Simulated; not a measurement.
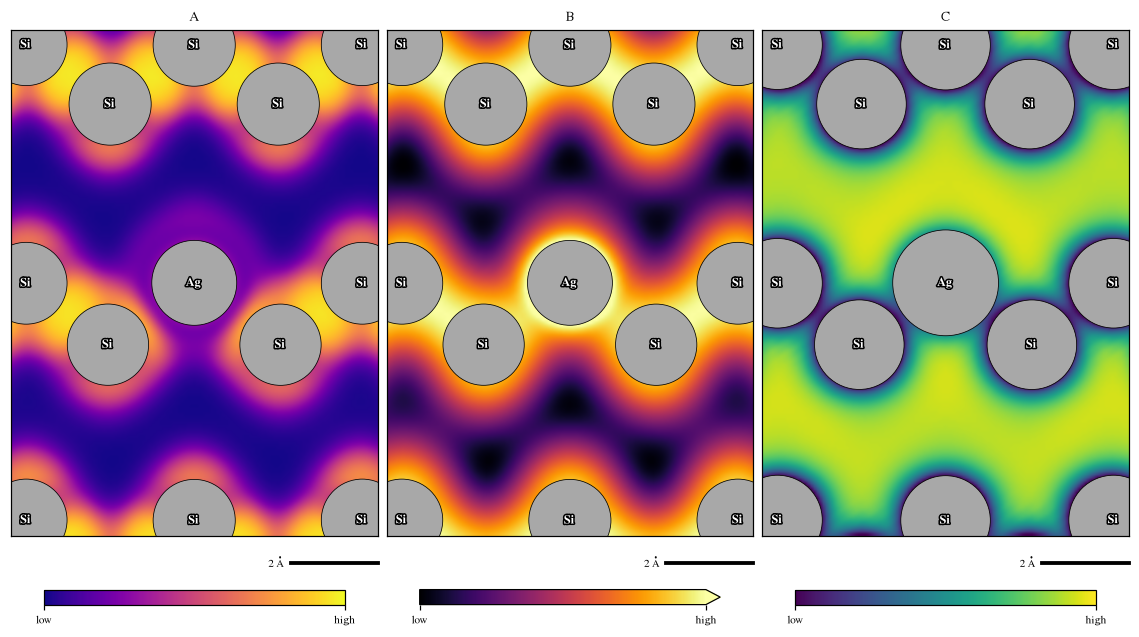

Si$_{15}$Ag (cell with a defect): 3 fields on the (11̄0) plane of the calculation cell, with unlabelled colour scales. Grey discs cover the atomic cores.

The program warned that a starting moment wasn't kept; spin-polarised.

The calculation used DFT PBE, scalar-relativistic, plane waves, PAW.

Match the panels to the quantities (electron localisation function, electrostatic potential energy of an electron and valence pseudo-density).

Answer. Panel A: electron localisation function. Panel B: valence pseudo-density. Panel C: electrostatic potential energy of an electron (low next to the atoms, rising into the space between them). From the grid: Si–Si (2.35 Å): the density is about 0.56 e/Å³ at the midpoint; the ELF peaks at about 0.95 between the atoms. Si–Ag (2.44 Å): ρ is about 0.48 e/Å³ halfway; the ELF peaks at about 0.80 in the valence shell of Si, 0.8 Å from its nucleus, and is about 0.40 at the midpoint.

The PBE relaxation behind this (16 atoms in its input) took 2.4 min on 2 threads of Intel Xeon at 2.7 GHz, with a peak memory of 0.84 GiB. The host was shared, so the time is rough. The program was a development build.
